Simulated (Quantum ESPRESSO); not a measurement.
**Electronic-structure run of Sr (part 1 of 2)**

The run: band-structure run of Sr (Fm-3m, 1 atom in the cell). Method and program: Kohn-Sham DFT of a periodic cell, AM05, SG15 PBE 1.2, no spin polarisation (Quantum ESPRESSO 7.5).

The structure derives from an entry of the Crystallography Open Database.

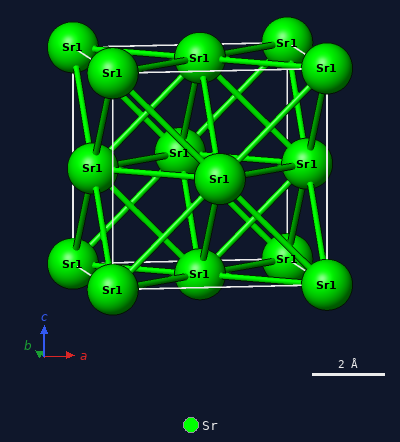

*The input geometry (ball-and-stick view of the cell 4 times as large as that of the calculation, set on its symmetry axes, seen slightly off an axis; atoms are numbered from 1 in the order of the input). An atom can appear more than once, as a periodic image.*

Key numbers

```tsv
quantity	value
outcome	converged
space group (tolerance 0.01 Å)	Fm-3m (225)
electrons treated	10
free energy	−845.4288 eV
Fermi energy	4.825 eV
gap on the k-point mesh	none (metallic)
pressure	−0.60 GPa
largest force (length of the vector)	under 0.001 eV/Å
hardware	1 thread of Arm Neoverse V1, 24 GiB of memory available, shared host
wall time	57 s
peak memory	0.1 GiB
```

Further notes kept with the run: potentials made for another functional. Points of doubt noted for this run: potentials made for another functional.

Input file
```
&CONTROL
  calculation = 'scf'
  prefix = 'pwscf'
  outdir = './tmp'
  pseudo_dir = './pseudo'
  tprnfor = .true.
  tstress = .true.
  disk_io = 'low'
/
&SYSTEM
  ibrav = 0
  A = 4.30253263
  nat = 1
  ntyp = 1
  ecutwfc = 68
  nbnd = 10
  input_dft = 'XC-000I-000I-120L-135L-000I-000I'
  occupations = 'smearing'
  smearing = 'fd'
  degauss = 0.00367493
/
&ELECTRONS
  conv_thr = 2d-10
  electron_maxstep = 120
  mixing_beta = 0.5
/
ATOMIC_SPECIES
Sr    87.6200 Sr_ONCV_PBE-1.2.upf
CELL_PARAMETERS alat
   0.0000000000    0.7071067814    0.7071067814
   0.7071067814    0.0000000000    0.7071067814
   0.7071067814    0.7071067814    0.0000000000
ATOMIC_POSITIONS alat
Sr     0.0000000000    0.0000000000    0.0000000000
K_POINTS automatic
8 8 8 0 0 0
```

File pp_density.in
```
&INPUTPP
  prefix = 'pwscf'
  outdir = './tmp'
  filplot = 'density.dat'
  plot_num = 0
/
&PLOT
  nfile = 1
  filepp(1) = 'density.dat'
  iflag = 3
  output_format = 6
  fileout = 'density.cube'
/
```

File pp_potential.in
```
&INPUTPP
  prefix = 'pwscf'
  outdir = './tmp'
  filplot = 'potential.dat'
  plot_num = 11
/
&PLOT
  nfile = 1
  filepp(1) = 'potential.dat'
  iflag = 3
  output_format = 6
  fileout = 'potential.cube'
/
```

File pp_elf.in
```
&INPUTPP
  prefix = 'pwscf'
  outdir = './tmp'
  filplot = 'elf.dat'
  plot_num = 8
/
&PLOT
  nfile = 1
  filepp(1) = 'elf.dat'
  iflag = 3
  output_format = 6
  fileout = 'elf.cube'
/
```

File bands.in
```
&CONTROL
  calculation = 'bands'
  prefix = 'pwscf'
  outdir = './tmp'
  pseudo_dir = './pseudo'
  disk_io = 'low'
  verbosity = 'high'
/
&SYSTEM
  ibrav = 0
  A = 4.30253263
  nat = 1
  ntyp = 1
  ecutwfc = 68
  nbnd = 10
  input_dft = 'XC-000I-000I-120L-135L-000I-000I'
  occupations = 'smearing'
  smearing = 'fd'
  degauss = 0.00367493
/
&ELECTRONS
  conv_thr = 1d-08
  electron_maxstep = 120
  mixing_beta = 0.5
  diago_full_acc = .true.
  startingwfc = 'random'
/
ATOMIC_SPECIES
Sr    87.6200 Sr_ONCV_PBE-1.2.upf
CELL_PARAMETERS alat
   0.0000000000    0.7071067814    0.7071067814
   0.7071067814    0.0000000000    0.7071067814
   0.7071067814    0.7071067814    0.0000000000
ATOMIC_POSITIONS alat
Sr     0.0000000000    0.0000000000    0.0000000000
K_POINTS crystal
60
 0.0000000000  0.0000000000  0.0000000000 1
 0.0625000000  0.0000000000  0.0625000000 1
 0.1250000000  0.0000000000  0.1250000000 1
 0.1875000000  0.0000000000  0.1875000000 1
 0.2500000000  0.0000000000  0.2500000000 1
 0.3125000000  0.0000000000  0.3125000000 1
 0.3750000000  0.0000000000  0.3750000000 1
 0.4375000000  0.0000000000  0.4375000000 1
 0.5000000000  0.0000000000  0.5000000000 1
 0.5000000000  0.0625000000  0.5625000000 1
 0.5000000000  0.1250000000  0.6250000000 1
 0.5000000000  0.1875000000  0.6875000000 1
 0.5000000000  0.2500000000  0.7500000000 1
 0.4375000000  0.3125000000  0.7500000000 1
 0.3750000000  0.3750000000  0.7500000000 1
 0.3375000000  0.3375000000  0.6750000000 1
 0.3000000000  0.3000000000  0.6000000000 1
 0.2625000000  0.2625000000  0.5250000000 1
 0.2250000000  0.2250000000  0.4500000000 1
 0.1875000000  0.1875000000  0.3750000000 1
 0.1500000000  0.1500000000  0.3000000000 1
 0.1125000000  0.1125000000  0.2250000000 1
 0.0750000000  0.0750000000  0.1500000000 1
 0.0375000000  0.0375000000  0.0750000000 1
 0.0000000000  0.0000000000  0.0000000000 1
 0.0625000000  0.0625000000  0.0625000000 1
 0.1250000000  0.1250000000  0.1250000000 1
 0.1875000000  0.1875000000  0.1875000000 1
 0.2500000000  0.2500000000  0.2500000000 1
 0.3125000000  0.3125000000  0.3125000000 1
 0.3750000000  0.3750000000  0.3750000000 1
 0.4375000000  0.4375000000  0.4375000000 1
 0.5000000000  0.5000000000  0.5000000000 1
 0.5250000000  0.4500000000  0.5250000000 1
 0.5500000000  0.4000000000  0.5500000000 1
 0.5750000000  0.3500000000  0.5750000000 1
 0.6000000000  0.3000000000  0.6000000000 1
 0.6250000000  0.2500000000  0.6250000000 1
 0.5833333333  0.2500000000  0.6666666667 1
 0.5416666667  0.2500000000  0.7083333333 1
 0.5000000000  0.2500000000  0.7500000000 1
 0.5000000000  0.2857142857  0.7142857143 1
 0.5000000000  0.3214285714  0.6785714286 1
 0.5000000000  0.3571428571  0.6428571429 1
 0.5000000000  0.3928571429  0.6071428571 1
 0.5000000000  0.4285714286  0.5714285714 1
 0.5000000000  0.4642857143  0.5357142857 1
 0.5000000000  0.5000000000  0.5000000000 1
 0.4821428571  0.4821428571  0.5357142857 1
 0.4642857143  0.4642857143  0.5714285714 1
 0.4464285714  0.4464285714  0.6071428571 1
 0.4285714286  0.4285714286  0.6428571429 1
 0.4107142857  0.4107142857  0.6785714286 1
 0.3928571429  0.3928571429  0.7142857143 1
 0.3750000000  0.3750000000  0.7500000000 1
 0.6250000000  0.2500000000  0.6250000000 1
 0.5937500000  0.1875000000  0.5937500000 1
 0.5625000000  0.1250000000  0.5625000000 1
 0.5312500000  0.0625000000  0.5312500000 1
 0.5000000000  0.0000000000  0.5000000000 1
```

Launch command:
```bash
OMP_NUM_THREADS=1 pw.x -in pw.in > pw.out
OMP_NUM_THREADS=1 pp.x -in pp_density.in > pp_density.out
OMP_NUM_THREADS=1 pp.x -in pp_potential.in > pp_potential.out
OMP_NUM_THREADS=1 pp.x -in pp_elf.in > pp_elf.out
OMP_NUM_THREADS=1 pw.x -in bands.in > bands.out
```

What the program printed
```
This program is part of the open-source Quantum ESPRESSO suite
     for quantum simulation of materials; please cite
         "P. Giannozzi et al., J. Phys.:Condens. Matter 21 395502 (2009);
         "P. Giannozzi et al., J. Phys.:Condens. Matter 29 465901 (2017);
         "P. Giannozzi et al., J. Chem. Phys. 152 154105 (2020);
          URL
     in publications or presentations arising from this work. More details at

     IMPORTANT: XC functional enforced from input :
     Exchange-correlation= XC-000I-000I-120L-135L-000I-000I
                           (   0   0 120 135   0   0   0)
     Any further DFT definition will be discarded
     Please, verify this is what you really want

     Message from routine setup:
     using ibrav=0 with symmetry is DISCOURAGED, use correct ibrav instead

     G-vector sticks info
     --------------------
     sticks:   dense  smooth     PW     G-vecs:    dense   smooth      PW
     Sum        1237    1237    367                28763    28763    4621

     Using Slab Decomposition

     bravais-lattice index     =            0
     lattice parameter (alat)  =       8.1306  a.u.
     unit-cell volume          =     380.0617 (a.u.)^3
     number of atoms/cell      =            1
     number of atomic types    =            1
     number of electrons       =        10.00
     number of Kohn-Sham states=           10
     kinetic-energy cutoff     =      68.0000  Ry
     charge density cutoff     =     272.0000  Ry
     scf convergence threshold =      2.0E-10
     mixing beta               =       0.5000
     number of iterations used =            8  plain     mixing
     Exchange-correlation= XC-000I-000I-120L-135L-000I-000I
                           (   0   0 120 135   0   0   0)

     celldm(1)=   8.130608  celldm(2)=   0.000000  celldm(3)=   0.000000
     celldm(4)=   0.000000  celldm(5)=   0.000000  celldm(6)=   0.000000

     crystal axes: (cart. coord. in units of alat)
               a(1) = (   0.000000   0.707107   0.707107 )
               a(2) = (   0.707107   0.000000   0.707107 )
               a(3) = (   0.707107   0.707107   0.000000 )

     reciprocal axes: (cart. coord. in units 2 pi/alat)
               b(1) = ( -0.707107  0.707107  0.707107 )
               b(2) = (  0.707107 -0.707107  0.707107 )
               b(3) = (  0.707107  0.707107 -0.707107 )

     PseudoPot. # 1 for Sr read from file:
     Sr_ONCV_PBE-1.2.upf
     Pseudo is Norm-conserving, Zval = 10.0
     Generated using ONCVPSP code by D. R. Hamann
     Using radial grid of  602 points,  6 beta functions with:
                l(1) =   0
                l(2) =   0
                l(3) =   1
                l(4) =   1
                l(5) =   2
                l(6) =   2

     atomic species   valence    mass     pseudopotential
     Sr               10.00    87.62000     Sr( 1.00)

     48 Sym. Ops., with inversion, found

   Cartesian axes

     site n.     atom                  positions (alat units)
         1        Sr     tau(   1) = (   0.0000000   0.0000000   0.0000000  )

     number of k points=    29  Fermi-Dirac smearing, width (Ry)=  0.0037
                       cart. coord. in units 2pi/alat
        k(    1) = (   0.0000000   0.0000000   0.0000000), wk =   0.0039062
        k(    2) = (   0.0883883   0.0883883  -0.0883883), wk =   0.0312500
        k(    3) = (   0.1767767   0.1767767  -0.1767767), wk =   0.0312500
        k(    4) = (   0.2651650   0.2651650  -0.2651650), wk =   0.0312500
        k(    5) = (  -0.3535534  -0.3535534   0.3535534), wk =   0.0156250
        k(    6) = (   0.1767767   0.0000000   0.0000000), wk =   0.0234375
        k(    7) = (   0.2651650   0.0883883  -0.0883883), wk =   0.0937500
        k(    8) = (   0.3535534   0.1767767  -0.1767767), wk =   0.0937500
        k(    9) = (  -0.2651650  -0.4419417   0.4419417), wk =   0.0937500
        k(   10) = (  -0.1767767  -0.3535534   0.3535534), wk =   0.0937500
        k(   11) = (  -0.0883883  -0.2651650   0.2651650), wk =   0.0937500
        k(   12) = (   0.0000000  -0.1767767   0.1767767), wk =   0.0468750
        k(   13) = (   0.3535534   0.0000000   0.0000000), wk =   0.0234375
        k(   14) = (   0.4419417   0.0883883  -0.0883883), wk =   0.0937500
        k(   15) = (  -0.1767767  -0.5303301   0.5303301), wk =   0.0937500
        k(   16) = (  -0.0883883  -0.4419417   0.4419417), wk =   0.0937500
        k(   17) = (   0.0000000  -0.3535534   0.3535534), wk =   0.0468750
        k(   18) = (   0.5303301   0.0000000   0.0000000), wk =   0.0234375
        k(   19) = (  -0.0883883  -0.6187184   0.6187184), wk =   0.0937500
        k(   20) = (   0.0000000  -0.5303301   0.5303301), wk =   0.0468750
        k(   21) = (  -0.7071068   0.0000000   0.0000000), wk =   0.0117188
        k(   22) = (   0.3535534   0.1767767   0.0000000), wk =   0.0937500
        k(   23) = (  -0.2651650  -0.4419417   0.6187184), wk =   0.1875000
        k(   24) = (  -0.1767767  -0.3535534   0.5303301), wk =   0.0937500
        k(   25) = (  -0.1767767  -0.5303301   0.7071068), wk =   0.0937500
        k(   26) = (  -0.0883883  -0.4419417   0.6187184), wk =   0.1875000
        k(   27) = (   0.0000000  -0.3535534   0.5303301), wk =   0.0937500
        k(   28) = (  -0.7071068   0.1767767   0.0000000), wk =   0.0468750
        k(   29) = (  -0.7071068   0.3535534   0.0000000), wk =   0.0234375

     Dense  grid:    28763 G-vectors     FFT dimensions: (  45,  45,  45)

     WARNING: libxc functional with ID  120 depends
      on external parameters: check the user_guide of
      QE if you need to modify them or to check their
      default values.

     WARNING: libxc functional with ID  135 depends
      on external parameters: check the user_guide of
      QE if you need to modify them or to check their
      default values.

     Initial potential from superposition of free atoms

     starting charge       9.7192, renormalised to      10.0000
     Starting wfcs are random

     Self-consistent Calculation

     iteration #  1     ecut=    68.00 Ry     beta= 0.50
     Davidson diagonalization with overlap
     ethr =  1.00E-02,  avg # of iterations =  8.7

     Threshold (ethr) on eigenvalues was too large:
     Diagonalizing with lowered threshold

     Davidson diagonalization with overlap
     ethr =  4.25E-04,  avg # of iterations =  2.2

     total energy              =     -62.13339911 Ry
     estimated scf accuracy    <       0.04009579 Ry

     iteration #  2     ecut=    68.00 Ry     beta= 0.50
     Davidson diagonalization with overlap
     ethr =  4.01E-04,  avg # of iterations =  2.3

     total energy              =     -62.13746956 Ry
     estimated scf accuracy    <       0.00199011 Ry

     iteration #  3     ecut=    68.00 Ry     beta= 0.50
     Davidson diagonalization with overlap
     ethr =  1.99E-05,  avg # of iterations =  5.5

     total energy              =     -62.13786324 Ry
     estimated scf accuracy    <       0.00006468 Ry

     iteration #  4     ecut=    68.00 Ry     beta= 0.50
     Davidson diagonalization with overlap
     ethr =  6.47E-07,  avg # of iterations =  4.1

     total energy              =     -62.13786894 Ry
     estimated scf accuracy    <       0.00000187 Ry

     iteration #  5     ecut=    68.00 Ry     beta= 0.50
     Davidson diagonalization with overlap
     ethr =  1.87E-08,  avg # of iterations =  2.6

     total energy              =     -62.13786929 Ry
     estimated scf accuracy    <       0.00000016 Ry
```
